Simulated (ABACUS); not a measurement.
# Pt (P-1) in ABACUS: convergence with k mesh

Aim: find how far k mesh must go before the results for Pt settle, at PBEsol. This setting moves, with any that are tied to it; all else stays.

All numbers are computed with ABACUS 3.10.1; they aren't measurements. Logs are shortened: lines on timing, memory, paths and dates and some standing lists are left out, and cuts for length are marked.

### 1 The cell of the first run

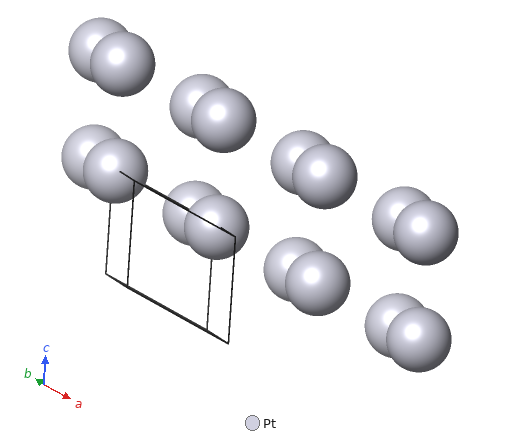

The structure, seen slightly off an axis (platinum light grey).

This isn't the form of Pt at room conditions, which is fcc.

The cell isn't the ideal one: cell strained at random.

### 2 With k mesh 1 × 1 × 1

Contents of INPUT:

```
INPUT_PARAMETERS
suffix              Pt
calculation         scf
basis_type          pw
pseudo_dir          ./
symmetry            1
dft_functional      pbesol
ecutwfc             84
pseudo_rcut         7
nspin               1
nbands              13
ks_solver           dav
smearing_method     mv
smearing_sigma      0.00734986
scf_thr             1e-08
scf_nmax            100
mixing_type         broyden
mixing_beta         0.7
cal_force           1
cal_stress          1
```

Contents of STRU:

```
ATOMIC_SPECIES
Pt 195.0840 78_Pt_18_2.2_2.4_pbe_n_v1.0.upf

LATTICE_CONSTANT
1.8897261246

LATTICE_VECTORS
-1.5755710000 1.5660040000 1.5422040000
1.6020480000 -1.5943700000 1.5970460000
1.5899970000 1.6087960000 -1.5705690000

ATOMIC_POSITIONS
Direct

Pt
0.0
1
0.0115270000 -0.0752170000 -0.0212830000 1 1 1
```

Contents of KPT:

```
K_POINTS
0
Gamma
1 1 1 0 0 0
```

Potentials or basis: SPMS ONCV 1.0 PBE, plane waves.

On the command line:

```bash
> OMP_NUM_THREADS=1 mpirun -np 4 abacus > log
```

Run time: 1 s. Hardware: 4 MPI ranks of Intel Xeon Platinum 8488C (Sapphire Rapids), shared host; peak memory 0.2 GiB.

What came out:

| Quantity | Value |
| --- | --- |
| Free energy | -3523.5854 eV |
| Pressure | -50.9 GPa |
| Band gap on the k mesh | 18.05 eV, direct |

### 3 With k mesh 2 × 2 × 2

Changes to INPUT since step 2:

```diff
@@ -20 +20,2 @@
 cal_stress          1
+kpar                4
```

STRU is that of step 2.

Contents of KPT:

```
K_POINTS
0
Gamma
2 2 2 0 0 0
```

Potentials or basis: SPMS ONCV 1.0 PBE, plane waves.

On the command line:

```bash
> OMP_NUM_THREADS=1 mpirun -np 4 abacus > log
```

It took 2.2 s on 4 MPI ranks of Intel Xeon Platinum 8488C (Sapphire Rapids), shared host; peak memory 0.24 GiB.

Results:

- Free energy: -3510.6434 eV
- Pressure: 18.9 GPa
- Band gap on the k mesh: none (metal or under the smearing width)

### 4 With k mesh 3 × 3 × 3

INPUT is that of step 3.

STRU is that of step 3.

Contents of KPT:

```
K_POINTS
0
Gamma
3 3 3 0 0 0
```

On the command line:

```bash
> OMP_NUM_THREADS=1 mpirun -np 4 abacus > log
```

Run time: 2.5 s. Hardware: 4 MPI ranks of Intel Xeon Platinum 8488C (Sapphire Rapids), shared host; peak memory 0.24 GiB.

What came out:

- Free energy: -3513.6574 eV
- Pressure: -0.3 GPa
- Band gap on the k mesh: none (metal or under the smearing width)

### 5 With k mesh 4 × 4 × 4

INPUT is that of step 4.

STRU is that of step 4.

Contents of KPT:

```
K_POINTS
0
Gamma
4 4 4 0 0 0
```

On the command line:

```bash
> OMP_NUM_THREADS=1 mpirun -np 4 abacus > log
```

Run time: 3.9 s. Hardware: 4 MPI ranks of Intel Xeon Platinum 8488C (Sapphire Rapids), shared host; peak memory 0.24 GiB.

What came out:

* Free energy: -3514.6856 eV
* Pressure: -15.8 GPa
* Band gap on the k mesh: none (metal or under the smearing width)

### 6 With k mesh 6 × 6 × 6

INPUT is that of step 5.

STRU is that of step 5.

Contents of KPT:

```
K_POINTS
0
Gamma
6 6 6 0 0 0
```

Potentials or basis: SPMS ONCV 1.0 PBE, plane waves.

On the command line:

```bash
> OMP_NUM_THREADS=1 mpirun -np 4 abacus > log
```

Wall time 9 s (4 MPI ranks of Intel Xeon Platinum 8488C (Sapphire Rapids), shared host); peak memory 0.28 GiB.

Results (log left out):

* Free energy: -3514.4100 eV
* Pressure: -10.4 GPa
* Band gap on the k mesh: none (metal or under the smearing width)

### 7 With k mesh 7 × 7 × 7

INPUT is that of step 6.

STRU is that of step 6.

Contents of KPT:

```
K_POINTS
0
Gamma
7 7 7 0 0 0
```

On the command line:

```bash
> OMP_NUM_THREADS=1 mpirun -np 4 abacus > log
```

It took 14 s on 4 MPI ranks of Intel Xeon Platinum 8488C (Sapphire Rapids), shared host; peak memory 0.28 GiB.

The run converged. Its results:

```yaml
Free_energy: -3514.4504 eV
Pressure: -12.1 GPa
Band_gap_on_the_k_mesh: none (metal or under the smearing width)
```

### 8 With k mesh 8 × 8 × 8

INPUT is that of step 7.

STRU is that of step 7.

Contents of KPT:

```
K_POINTS
0
Gamma
8 8 8 0 0 0
```

On the command line:

```bash
> OMP_NUM_THREADS=1 mpirun -np 4 abacus > log
```

It took 22 s on 4 MPI ranks of Intel Xeon Platinum 8488C (Sapphire Rapids), shared host; peak memory 0.32 GiB.

It converged, with:

```
Free energy            : -3514.3490 eV
Pressure               : -9.7 GPa
Band gap on the k mesh : none (metal or under the smearing width)
```

### 9 With k mesh 10 × 10 × 10

INPUT is that of step 8.

STRU is that of step 8.

Contents of KPT:

```
K_POINTS
0
Gamma
10 10 10 0 0 0
```

Potentials or basis: SPMS ONCV 1.0 PBE, plane waves.

On the command line:

```bash
> OMP_NUM_THREADS=1 mpirun -np 4 abacus > log
```

Run time: 48 s. Hardware: 4 MPI ranks of Intel Xeon Platinum 8488C (Sapphire Rapids), shared host; peak memory 0.4 GiB.

Results (log left out):

- Free energy: -3514.4207 eV
- Pressure: -11.1 GPa
- Band gap on the k mesh: none (metal or under the smearing width)

### 10 With k mesh 12 × 12 × 12

INPUT is that of step 9.

STRU is that of step 9.

Contents of KPT:

```
K_POINTS
0
Gamma
12 12 12 0 0 0
```

Potentials or basis: SPMS ONCV 1.0 PBE, plane waves.

On the command line:

```bash
> OMP_NUM_THREADS=1 mpirun -np 4 abacus > log
```

running log:

```text
ABACUS v3.10.1

               Atomic-orbital Based Ab-initio Computation at UStc

 ------------------------------------------------------------------------------------

 READING GENERAL INFORMATION
                           global_out_dir = OUT.Pt/
                           global_in_card = INPUT
                               pseudo_dir = ./
                              orbital_dir =
                                    DSIZE = 4
                                    GSIZE = 1

 READING UNITCELL INFORMATION
                                    ntype = 1
                  lattice constant (Bohr) = 1.88973
              lattice constant (Angstrom) = 1

 READING ATOM TYPE 1
                               atom label = Pt
                      L=0, number of zeta = 1
                      L=1, number of zeta = 1
                      L=2, number of zeta = 1
             number of atom for this type = 1

                        TOTAL ATOM NUMBER = 1
DIRECT COORDINATES
    atom                   x                   y                   z     mag                  vx                  vy                  vz
taud_Pt1            0.0115270000        0.9247830000        0.9787170000  0.0000        0.0000000000        0.0000000000        0.0000000000

                          Volume (Bohr^3) = 107.326
                             Volume (A^3) = 15.904

 Lattice vectors: (Cartesian coordinate: in unit of a_0)
             -1.57557              +1.566             +1.5422
             +1.60205            -1.59437            +1.59705
                +1.59             +1.6088            -1.57057
 Reciprocal vectors: (Cartesian coordinate: in unit of 2 pi/a_0)
          -0.00410294           +0.317871           +0.321454
[... 284 lines left out ...]
     Energy           Rydberg                 eV
----------------------------------------------------------
 E_KohnSham     -258.3056587267      -3514.4287843260
 E_KS(sigma->0) -258.3057647657      -3514.4302270607
 E_Harris       -258.3054767471      -3514.4263083676
 E_band         -11.0591769090       -150.4678211530
 E_one_elec     -56.2345198679       -765.1098944973
 E_Hartree      39.4808323530        537.1642817830
 E_xc           -44.6375639729       -607.3252148708
 E_Ewald        -196.9146193169      -2679.1608422103
 E_entropy(-TS) 0.0002120780         0.0028854694
 E_descf        0.0000000000         0.0000000000
 E_exx          0.0000000000         0.0000000000
 E_Fermi        1.5866863627         21.5879754720
----------------------------------------------------------

 charge density convergence is achieved
 final etot is -3514.4287843 eV
 EFERMI = 21.587975472 eV

 STATE ENERGY(eV) AND OCCUPATIONS    NSPIN == 1
 1/217 kpoint (Cartesian) = 0.0000 0.0000 0.0000 (1417 pws)
       1       -76.3526     0.00115741
       2       -30.3668     0.00115741
       3       -30.3624     0.00115741
       4       -30.3524     0.00115741
       5        12.1360     0.00115741
       6        17.9835     0.00115741
       7        18.3111     0.00115741
       8        18.3442     0.00115741
       9        20.6499     0.00115741
      10        20.8117     0.00115741
      11        38.3837        0.00000
      12        38.6484        0.00000
      13        38.9354        0.00000
[... 61 lines left out ...]
 6/217 kpoint (Cartesian) = -0.0017096 0.13245 0.13394 (1391 pws)
       1       -76.3235     0.00231481
       2       -30.7519     0.00231481
       3       -30.5064     0.00231481
       4       -30.3624     0.00231481
       5        15.1827     0.00231481
       6        16.8762     0.00231481
       7        20.3057     0.00231481
       8        20.9472     0.00231481
       9        21.0705     0.00231481
      10        22.3531        0.00000
      11        29.7881        0.00000
      12        35.0283        0.00000
      13        37.9191        0.00000

[... levels at 211 further k points ...]

------------------------------------------------------------------------------------------
 TOTAL-FORCE (eV/Angstrom)
------------------------------------------------------------------------------------------
                       Pt1         0.0000000000         0.0000000000         0.0000000000
------------------------------------------------------------------------------------------

----------------------------------------------------------------
 TOTAL-STRESS (KBAR)
----------------------------------------------------------------
      -107.7864697326       -16.0325739599       -24.8838661805
       -16.0325739599      -110.9094102055        25.8331025966
       -24.8838661805        25.8331025965      -119.7930867073
----------------------------------------------------------------
 TOTAL-PRESSURE: -112.829656 KBAR

 --------------------------------------------
 !FINAL_ETOT_IS -3514.4287843260121917 eV
 --------------------------------------------
```

stdout:

```text
ABACUS v3.10.1

               Atomic-orbital Based Ab-initio Computation at UStc

 dft_functional readin is: pbesol
 dft_functional in pseudopot file is: PBE
[... 32 lines left out ...]
 DA5     -3.51442878e+03  -6.99438010e-06   2.1441e-07  15.62
 DA6     -3.51442878e+03  -3.41595154e-07   1.6184e-09  10.40
----------------------------------------------------------------
 TOTAL-STRESS (KBAR)
----------------------------------------------------------------
      -107.7864697326       -16.0325739599       -24.8838661805
       -16.0325739599      -110.9094102055        25.8331025966
       -24.8838661805        25.8331025965      -119.7930867073
----------------------------------------------------------------
 TOTAL-PRESSURE: -112.829656 KBAR
```

Run time: 1.7 min. Hardware: 4 MPI ranks of Intel Xeon Platinum 8488C (Sapphire Rapids), shared host; peak memory 0.52 GiB.

Results:

| Property | Result |
| --- | --- |
| Free energy | -3514.4288 eV |
| Pressure | -11.3 GPa |
| Band gap on the k mesh | none (metal or under the smearing width) |

### 11 Result

```tsv
k mesh	energy less the tightest run, at zero smearing (meV/atom)	pressure (GPa)	gap on the mesh (eV)	SCF cycles	CPU time (s)
1 × 1 × 1	-9122.57	-50.94	18.051	21	3.5
2 × 2 × 2	3785.68	18.90	0.000	14	8.3
3 × 3 × 3	766.05	-0.28	0.000	8	9.3
4 × 4 × 4	-255.23	-15.82	0.000	7	15
6 × 6 × 6	17.11	-10.44	0.000	6	36
7 × 7 × 7	-21.13	-12.06	0.000	6	55
8 × 8 × 8	84.95	-9.66	0.000	7	86
10 × 10 × 10	9.90	-11.13	0.000	7	190
12 × 12 × 12	0.00	-11.28	0.000	6	420
```

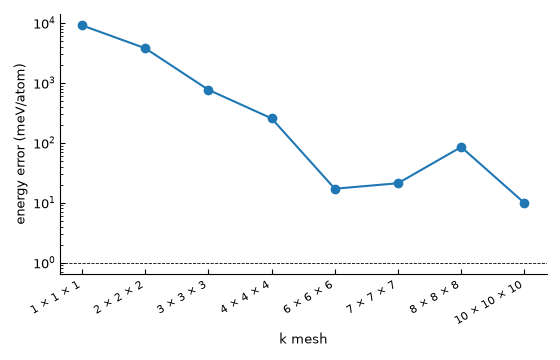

Size of the energy error against the tightest run, which is left out; errors under 0.01 meV/atom are drawn at 0.01, and the dashed line marks 1 meV/atom.

Against the tightest run, the gap on the mesh stays within 0.01 eV from 2 × 2 × 2 on. Not settled before the last step: the energy (to 1 meV/atom), the pressure (to 0.1 GPa). Meshes of other sizes hit other points, so gaps and Fermi surfaces needn't settle smoothly. The tightest run that finished is the yardstick and may itself not be fully converged.

Caveats: the potentials were made for another functional, which shifts forces and pressure.
